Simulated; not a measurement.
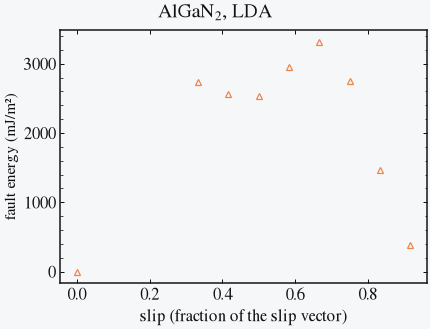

Plotted: fault energy against slip for AlGaN₂, space group P3m1 (No. 156).

Starting cell:
```
CELL_PARAMETERS angstrom
-3.14528 0.00000 0.00000
-1.57264 -2.72389 0.00000
0.00000 0.00000 10.19379
ATOMIC_POSITIONS crystal
Al 0.00000 0.00000 0.34738
Al 0.00000 0.00000 0.84738
Ga 0.66667 0.66667 0.09634
Ga 0.66667 0.66667 0.59634
N 0.66667 0.66667 0.90365
N 0.66667 0.66667 0.40365
N 0.00000 0.00000 0.16183
N 0.00000 0.00000 0.66183
```

How it was computed, with an electronic-structure code: rigid slide of a crystal across a plane by tilting cell vector c, one fault a cell, unrelaxed, by plane-wave density functional theory with PAW datasets, free energies less that of the undisturbed cell; scalar-relativistic. Level: LDA, no spin polarisation.

- wave cutoff: 420 eV
- k mesh: 8×8×3
- occupations: Gaussian
- smearing width: 0.05 eV
- k shift: (0, 0, 0) (mesh steps)
- start: as given
- height of the cut: 0 (fraction of cell vector c)
- slip vector: (1, 1) (multiples of cell vectors a and b)

The points at slip 0.0833, 0.1667 and 0.2500 are left out of the plot. What values does the calculation give there?

```tsv
slip (fraction of the slip vector)	fault energy (mJ/m²)
0.0833	368.5
0.1667	1351.5
0.2500	2370.0
```

Note: odd k mesh can miss points on the zone edge; reference crystal is not relaxed.

Time and hardware: 12 of the runs behind this (LDA single point; inputs of 8 atoms) took 3.1 to 12 s of wall time each (median 7.6 s), on 2 threads of AMD EPYC 7R43 (Zen 3). Launch command: `dft run input.yaml --threads 2 --pin off --max-ram 5120MiB --backend cpu --events-out ev --progress --plain --runs-dir out`. The hosts were shared, and the program was a development build.
